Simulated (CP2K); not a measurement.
**Geometry relaxation of TiO2 (part 2 of 4)**

TiO2 (P4₂/mnm, 6 atoms in the cell); DFT, PBE, Gaussian and plane waves, basis DZVP-MOLOPT-SR-GTH, GTH potentials (CP2K 2026.2); 5×5×5 k-mesh. The structure derives from an entry of the Crystallography Open Database. The geometry comes from this level: r2SCAN.

Geometry of the input (Å; fractional positions):
```
4.5968  0.0000  0.0000
-0.0000  4.5968  0.0000
0.0000  0.0000  2.9535
Ti -0.0000  0.0000  0.0000
Ti 0.5000  0.5000  0.5000
O  0.3046  0.3046  0.0000
O  0.1954  0.8046  0.5000
O  0.6954  0.6954  0.0000
O  0.8046  0.1954  0.5000
```

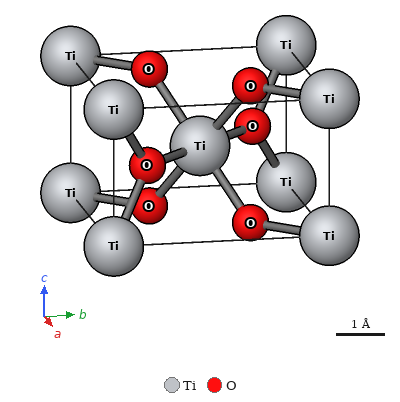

The input geometry (ball-and-stick view of the cell of the calculation, seen slightly off an axis).

What the program printed, continued
```
 Number of orbital functions:                                                104
 Number of independent orbital functions:                                    104

 SCF WAVEFUNCTION OPTIMIZATION

  ------------------------------------------------------------------------------
     1 Broy./Diag. 0.30E+00    2.2     2.08710422      -181.2717164959 -1.81E+02
     2 Broy./Diag. 0.30E+00    2.8     0.37053819      -178.0985673019  3.17E+00
     3 Broy./Diag. 0.30E+00    2.7     0.01837411      -180.8759101807 -2.78E+00
     4 Broy./Diag. 0.30E+00    2.8     0.02269730      -180.8864332825 -1.05E-02
     5 Broy./Diag. 0.30E+00    2.6     0.01997731      -180.9870003241 -1.01E-01
     6 Broy./Diag. 0.30E+00    2.8     0.00376287      -180.9383728789  4.86E-02
     7 Broy./Diag. 0.30E+00    2.8     0.00036249      -180.9105914206  2.78E-02
     8 Broy./Diag. 0.30E+00    2.7     0.00009034      -180.9060653343  4.53E-03
     9 Broy./Diag. 0.30E+00    2.7     0.00004478      -180.9089036793 -2.84E-03
    10 Broy./Diag. 0.30E+00    2.7     0.00001520      -180.9091507182 -2.47E-04
    11 Broy./Diag. 0.30E+00    2.7     0.00000215      -180.9089024225  2.48E-04
    12 Broy./Diag. 0.30E+00    2.7     0.00000084      -180.9088759082  2.65E-05

  *** SCF run converged in    12 steps ***

  Electronic density on regular grids:        -47.9999999960        0.0000000040
  Core density on regular grids:               47.9999999986       -0.0000000014
  Total charge density on r-space grids:        0.0000000026
  Total charge density g-space grids:           0.0000000026

  Overlap energy of the core charge distribution:               0.00000000000006
  Self energy of the core charge distribution:               -379.90298629198736
  Core Hamiltonian energy:                                    101.29353822218103
  Hartree energy:                                             126.44351751254128
  Exchange-correlation energy:                                -28.74294535089043
  Electronic entropic energy:                                  -0.00000000000000
  Fermi energy:                                                 0.30575389415262

  Total energy:                                              -180.90887590815541
  Total energy (extrapolated to T->0):                       -180.90887590815541

 ENERGY| Total FORCE_EVAL ( QS ) energy [hartree]           -180.908908913426359

 FORCES| Atomic forces [hartree/bohr]
 FORCES|   Atom     x               y               z               |f|
 FORCES|      1  3.37196401E-10  3.37376657E-10  3.38858353E-10   5.85106319E-10
 FORCES|      2  3.33242355E-10  3.33211909E-10 -3.77427857E-10   6.03765212E-10
 FORCES|      3 -1.95771715E-03 -1.95771715E-03  3.05760917E-10   2.76863014E-03
 FORCES|      4  1.95771714E-03 -1.95771714E-03 -3.00458275E-10   2.76863013E-03
 FORCES|      5  1.95771714E-03  1.95771714E-03  2.99296871E-10   2.76863013E-03
 FORCES|      6 -1.95771714E-03  1.95771714E-03 -3.00380770E-10   2.76863014E-03
 FORCES| Sum     6.62199097E-10  6.64980482E-10 -3.43507618E-11
 FORCES| Total atomic force                                       9.39088207E-10

 STRESS| Analytical stress tensor [bar]
 STRESS|                        x                   y                   z
 STRESS|      x        4.20038122465E+04   2.12522879899E-04  -5.12295734027E-05
 STRESS|      y        2.12522879899E-04   4.20038122467E+04  -5.10407288100E-05
 STRESS|      z       -5.12295734027E-05  -5.10407288100E-05   3.99491709456E+04
 STRESS| 1/3 Trace                                             4.13189318129E+04
 STRESS| Determinant                                           7.04831310003E+13

 STRESS| Eigenvectors and eigenvalues of the analytical stress tensor [bar]
 STRESS|                        1                   2                   3
 STRESS| Eigenvalues   3.99491709456E+04   4.20038120341E+04   4.20038124591E+04
 STRESS|      x           0.000000024934      0.707238270005      0.706975267912
 STRESS|      y           0.000000024842     -0.706975267912      0.707238270005
 STRESS|      z           1.000000000000     -0.000000000072     -0.000000035196

 SPGR STRESS| Symmetrized stress tensor [GPa]
 SPGR STRESS|                        x                   y                   z
 SPGR STRESS|      x        4.20038122466E+00   0.00000000000E+00   0.00000000000E+00
 SPGR STRESS|      y        0.00000000000E+00   4.20038122466E+00   9.28363408472E-26
 SPGR STRESS|      z        0.00000000000E+00   9.28363408472E-26   3.99491709456E+00
 SPGR STRESS| 1/3 Trace                                             4.13189318129E+00
 SPGR STRESS| Determinant                                           7.04831310003E+01

 SPGR STRESS| Eigenvectors and eigenvalues of the symmetrized stress tensor [GPa]
 SPGR STRESS|                        1                   2                   3
 SPGR STRESS| Eigenvalues   3.99491709456E+00   4.20038122466E+00   4.20038122466E+00
 SPGR STRESS|      x           0.000000000000      0.000000000000      1.000000000000
 SPGR STRESS|      y           0.000000000000      1.000000000000      0.000000000000
 SPGR STRESS|      z           1.000000000000      0.000000000000      0.000000000000

 OPT| **************************************************************************
 OPT| Step number                                                              1
 OPT| Optimization method                                                   BFGS
 OPT| Total energy [hartree]                                     -180.9089089134
 OPT| Internal pressure [bar]                                   41318.9318129454
 OPT| Effective energy change [hartree]                            -0.0003794356
 OPT| Predicted energy change [hartree]                            -0.0002201258
 OPT| Scaling factor                                                0.0000000000
 OPT| Step size                                                     0.0150262753
 OPT| Trust radius                                                  0.4724315332
 OPT| Decrease in energy                                                     YES
 OPT| Used time [s]                                                       39.523
 OPT|
 OPT| Maximum step size                                             0.0150262753
 OPT| Convergence limit for maximum step size                       0.0030000000
 OPT| Maximum step size is converged                                          NO
 OPT|
 OPT| RMS step size                                                 0.0042829681
 OPT| Convergence limit for RMS step size                           0.0015000000
 OPT| RMS step size is converged                                              NO
 OPT|
 OPT| Maximum gradient                                              0.0102668892
 OPT| Convergence limit for maximum gradient                        0.0003000000
 OPT| Maximum gradient is converged                                           NO
 OPT|
 OPT| RMS gradient                                                  0.0031127736
 OPT| Convergence limit for RMS gradient                            0.0003000000
 OPT| RMS gradient is converged                                               NO
 OPT|
 OPT| Pressure deviation [bar]                                  41318.9318129454
 OPT| Pressure tolerance [bar]                                    300.0000000000
 OPT| Pressure is converged                                                   NO
 OPT| **************************************************************************
 OPT| Estimated peak process memory after this step [MiB]                    387

 --------------------------
 OPTIMIZATION STEP:      2
 --------------------------

 CELL| Volume [angstrom^3]:                                            63.500205
 CELL| Vector a [angstrom]:       4.615     0.000     0.000   |a| =     4.614990
 CELL| Vector b [angstrom]:       0.000     4.615     0.000   |b| =     4.614990
 CELL| Vector c [angstrom]:       0.000     0.000     2.981   |c| =     2.981492
 CELL| Angle (b,c), alpha [degree]:                                    90.000000
 CELL| Angle (a,c), beta  [degree]:                                    90.000000
 CELL| Angle (a,b), gamma [degree]:                                    90.000000
 CELL| Numerically orthorhombic:                                             YES
 CELL| Periodicity                                                           XYZ

 Extrapolation method: initial_guess

 Number of electrons:                                                         48
 Number of occupied orbitals:                                                 24
 Number of molecular orbitals:                                                36

 Number of orbital functions:                                                104
 Number of independent orbital functions:                                    104

 SCF WAVEFUNCTION OPTIMIZATION

  ------------------------------------------------------------------------------
     1 Broy./Diag. 0.30E+00    2.4     2.08505112      -181.2267296342 -1.81E+02
     2 Broy./Diag. 0.30E+00    2.7     0.37435474      -178.1663262304  3.06E+00
     3 Broy./Diag. 0.30E+00    2.7     0.02223082      -180.9309762800 -2.76E+00
     4 Broy./Diag. 0.30E+00    2.8     0.02573990      -180.8940481122  3.69E-02
     5 Broy./Diag. 0.30E+00    2.8     0.02251660      -180.9692558439 -7.52E-02
     6 Broy./Diag. 0.30E+00    2.8     0.00302091      -180.9364708632  3.28E-02
     7 Broy./Diag. 0.30E+00    2.8     0.00052746      -180.9120474215  2.44E-02
     8 Broy./Diag. 0.30E+00    2.8     0.00008253      -180.9062662587  5.78E-03
     9 Broy./Diag. 0.30E+00    2.7     0.00005615      -180.9090049940 -2.74E-03
    10 Broy./Diag. 0.30E+00    2.7     0.00001136      -180.9096304263 -6.25E-04
    11 Broy./Diag. 0.30E+00    2.9     0.00000356      -180.9093805257  2.50E-04
    12 Broy./Diag. 0.30E+00    2.7     0.00000084      -180.9093177056  6.28E-05

  *** SCF run converged in    12 steps ***

  Electronic density on regular grids:        -47.9999999950        0.0000000050
  Core density on regular grids:               47.9999999986       -0.0000000014
  Total charge density on r-space grids:        0.0000000036
  Total charge density g-space grids:           0.0000000036

  Overlap energy of the core charge distribution:               0.00000000000004
  Self energy of the core charge distribution:               -379.90298629198736
  Core Hamiltonian energy:                                    101.17414739247977
  Hartree energy:                                             126.53257931660985
  Exchange-correlation energy:                                -28.71305812272888
  Electronic entropic energy:                                  -0.00000000000000
  Fermi energy:                                                 0.29613422030776

  Total energy:                                              -180.90931770562656
  Total energy (extrapolated to T->0):                       -180.90931770562656

 ENERGY| Total FORCE_EVAL ( QS ) energy [hartree]           -180.909358651420007

 FORCES| Atomic forces [hartree/bohr]
 FORCES|   Atom     x               y               z               |f|
 FORCES|      1  2.81625020E-10  2.81220956E-10  2.61570419E-10   4.76253045E-10
 FORCES|      2  2.75037509E-10  2.74960939E-10  2.56459158E-10   4.65854537E-10
 FORCES|      3  1.98371373E-04  1.98371373E-04  2.59266078E-10   2.80539487E-04
 FORCES|      4 -1.98371374E-04  1.98371376E-04 -9.90828960E-12   2.80539489E-04
 FORCES|      5 -1.98371380E-04 -1.98371380E-04  2.64134698E-10   2.80539496E-04
 FORCES|      6  1.98371377E-04 -1.98371376E-04 -8.47058469E-12   2.80539491E-04
 FORCES| Sum     5.52492393E-10  5.49104058E-10  1.02305148E-09
 FORCES| Total atomic force                                       1.28584503E-09

 STRESS| Analytical stress tensor [bar]
 STRESS|                        x                   y                   z
 STRESS|      x        1.36217296477E+04   1.73795799902E-04   1.67865935490E-04
 STRESS|      y        1.73795799902E-04   1.36217296481E+04   1.69078280849E-04
 STRESS|      z        1.67865935490E-04   1.69078280849E-04  -5.63665165382E+03
 STRESS| 1/3 Trace                                             7.20226921401E+03
 STRESS| Determinant                                          -1.04588927419E+12

 STRESS| Eigenvectors and eigenvalues of the analytical stress tensor [bar]
 STRESS|                        1                   2                   3
 STRESS| Eigenvalues  -5.63665165382E+03   1.36217294741E+04   1.36217298217E+04
 STRESS|      x          -0.000000008717      0.707523470366      0.706689846312
 STRESS|      y          -0.000000008779     -0.706689846312      0.707523470366
 STRESS|      z           1.000000000000     -0.000000000037      0.000000012372

 SPGR STRESS| Symmetrized stress tensor [GPa]
 SPGR STRESS|                        x                   y                   z
 SPGR STRESS|      x        1.36217296479E+00   0.00000000000E+00   0.00000000000E+00
 SPGR STRESS|      y        0.00000000000E+00   1.36217296479E+00   0.00000000000E+00
 SPGR STRESS|      z        0.00000000000E+00   0.00000000000E+00  -5.63665165382E-01
 SPGR STRESS| 1/3 Trace                                             7.20226921401E-01
 SPGR STRESS| Determinant                                          -1.04588927419E+00

 SPGR STRESS| Eigenvectors and eigenvalues of the symmetrized stress tensor [GPa]
 SPGR STRESS|                        1                   2                   3
 SPGR STRESS| Eigenvalues  -5.63665165382E-01   1.36217296479E+00   1.36217296479E+00
 SPGR STRESS|      x           0.000000000000      0.000000000000      1.000000000000
 SPGR STRESS|      y           0.000000000000      1.000000000000      0.000000000000
 SPGR STRESS|      z           1.000000000000      0.000000000000      0.000000000000

 OPT| **************************************************************************
 OPT| Step number                                                              2
 OPT| Optimization method                                                   BFGS
 OPT| Total energy [hartree]                                     -180.9093586514
 OPT| Internal pressure [bar]                                    7202.2692140071
 OPT| Effective energy change [hartree]                            -0.0004497380
 OPT| Predicted energy change [hartree]                            -0.0004284613
 OPT| Scaling factor                                                0.0000000000
 OPT| Step size                                                     0.0378677263
 OPT| Trust radius                                                  0.4724315332
 OPT| Decrease in energy                                                     YES
 OPT| Used time [s]                                                       40.079
 OPT|
 OPT| Maximum step size                                             0.0378677263
 OPT| Convergence limit for maximum step size                       0.0030000000
 OPT| Maximum step size is converged                                          NO
 OPT|
 OPT| RMS step size
[...]
OPT| Estimated peak process memory after this step [MiB]                    387

 --------------------------
 OPTIMIZATION STEP:      6
 --------------------------

 CELL| Volume [angstrom^3]:                                            63.845758
 CELL| Vector a [angstrom]:       4.636     0.000     0.000   |a| =     4.636204
 CELL| Vector b [angstrom]:       0.000     4.636     0.000   |b| =     4.636204
 CELL| Vector c [angstrom]:       0.000     0.000     2.970   |c| =     2.970345
 CELL| Angle (b,c), alpha [degree]:                                    90.000000
 CELL| Angle (a,c), beta  [degree]:                                    90.000000
 CELL| Angle (a,b), gamma [degree]:                                    90.000000
 CELL| Numerically orthorhombic:                                             YES
 CELL| Periodicity                                                           XYZ

 Extrapolation method: initial_guess

 Number of electrons:                                                         48
 Number of occupied orbitals:                                                 24
 Number of molecular orbitals:                                                36

 Number of orbital functions:                                                104
 Number of independent orbital functions:                                    104

 SCF WAVEFUNCTION OPTIMIZATION

  ------------------------------------------------------------------------------
     1 Broy./Diag. 0.30E+00    2.2     2.08505744      -181.2151145563 -1.81E+02
     2 Broy./Diag. 0.30E+00    2.8     0.37676709      -178.1852364759  3.03E+00
     3 Broy./Diag. 0.30E+00    2.7     0.02462841      -180.9409021978 -2.76E+00
     4 Broy./Diag. 0.30E+00    2.8     0.02783069      -180.8975235675  4.34E-02
     5 Broy./Diag. 0.30E+00    2.6     0.02410021      -180.9646727138 -6.71E-02
     6 Broy./Diag. 0.30E+00    2.7     0.00306545      -180.9354903970  2.92E-02
     7 Broy./Diag. 0.30E+00    2.7     0.00049398      -180.9119804995  2.35E-02
     8 Broy./Diag. 0.30E+00    2.6     0.00008714      -180.9065265129  5.45E-03
     9 Broy./Diag. 0.30E+00    2.6     0.00005976      -180.9092181550 -2.69E-03
    10 Broy./Diag. 0.30E+00    2.7     0.00001300      -180.9097891549 -5.71E-04
    11 Broy./Diag. 0.30E+00    2.8     0.00000390      -180.9094910461  2.98E-04
    12 Broy./Diag. 0.30E+00    2.8     0.00000093      -180.9094211426  6.99E-05

  *** SCF run converged in    12 steps ***

  Electronic density on regular grids:        -47.9999999956        0.0000000044
  Core density on regular grids:               47.9999999987       -0.0000000013
  Total charge density on r-space grids:        0.0000000031
  Total charge density g-space grids:           0.0000000031
```

Run time: the PBE relaxation behind this (6 atoms in its input) took 6.5 min (wall time) on 2 threads of Arm Neoverse N1. The command was `cp2k.psmp -i run.inp`. The host was shared with other jobs, which can slow a run.
